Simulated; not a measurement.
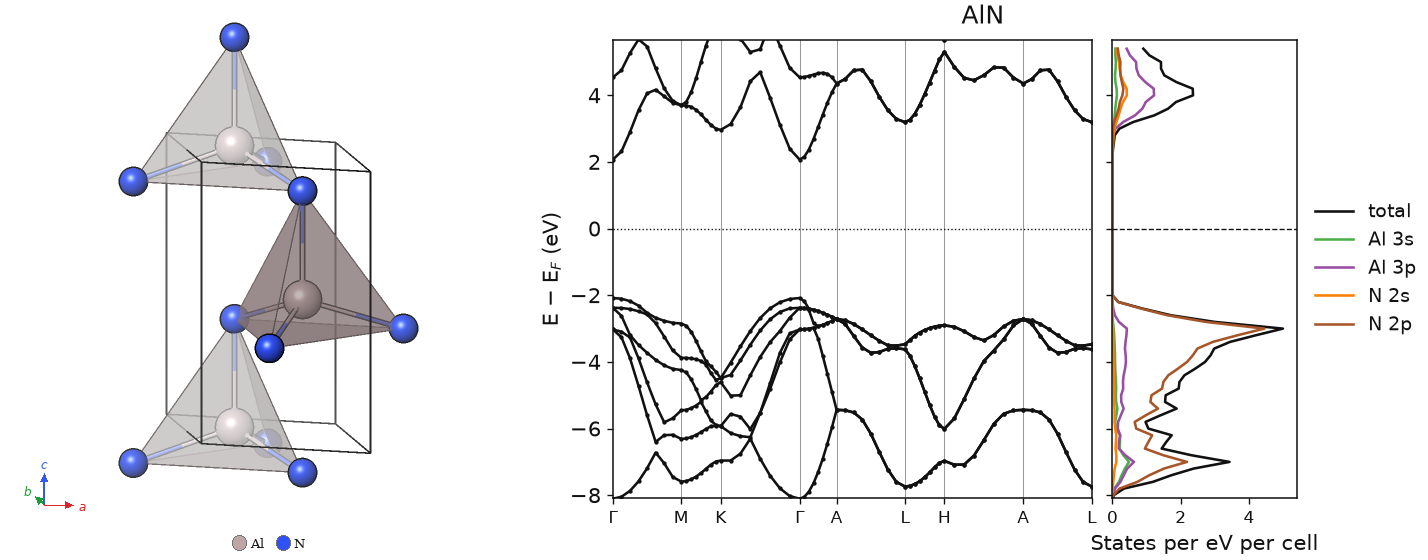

Band structure and density of states, beside the structure. Energies are counted from the Fermi level. The path runs straight from each named point to the next. The partial curves are projected on Löwdin-orthogonalised atomic shells.

System: AlN, space group P6_3mc, 4 atoms in the cell.

```cif
data_structure
_symmetry_space_group_name_H-M 'P6_3mc'
_symmetry_Int_Tables_number 186
_cell_length_a 3.1110
_cell_length_b 3.1110
_cell_length_c 4.9780
_cell_angle_alpha 90.000
_cell_angle_beta 90.000
_cell_angle_gamma 120.000
_cell_volume 41.72
loop_
_atom_site_label
_atom_site_type_symbol
_atom_site_symmetry_multiplicity
_atom_site_Wyckoff_symbol
_atom_site_fract_x
_atom_site_fract_y
_atom_site_fract_z
_atom_site_occupancy
Al1 Al 2 b 0.33333 0.66667 0.00000 1
N1 N 2 b 0.33333 0.66667 0.38500 1
```

Level of theory: DFT, PBE, PAW with the program's default frozen-core files, scalar-relativistic, no spin polarisation, 11×11×6 k mesh, Fermi-Dirac smearing of 0.02 eV.

### Read off the fundamental gap and say whether it is direct.

An insulator. The gap along this path is 4.15 eV and direct: both edges lie at Γ.

### What are the direct gaps at L, M and A?

The direct gaps are 6.67 eV at L, 6.55 eV at M and 7.07 eV at A.

### Where is the tallest peak in the window, and which states make it?

The tallest peak in the window is at −3.0 eV; by projected weight it is N 2p almost alone.

### How many bands meet at the valence-band top?

The top valence level at Γ is a single band, not degenerate (spin aside).

Run time: the run behind this (4 atoms in its input) took 43 s of wall time on one thread (processor not recorded). Command: `dft run input.yaml --threads 1 --pin off --max-ram 3072MiB --backend cpu --events-out ev --progress --plain --runs-dir out`. The program was a development build.
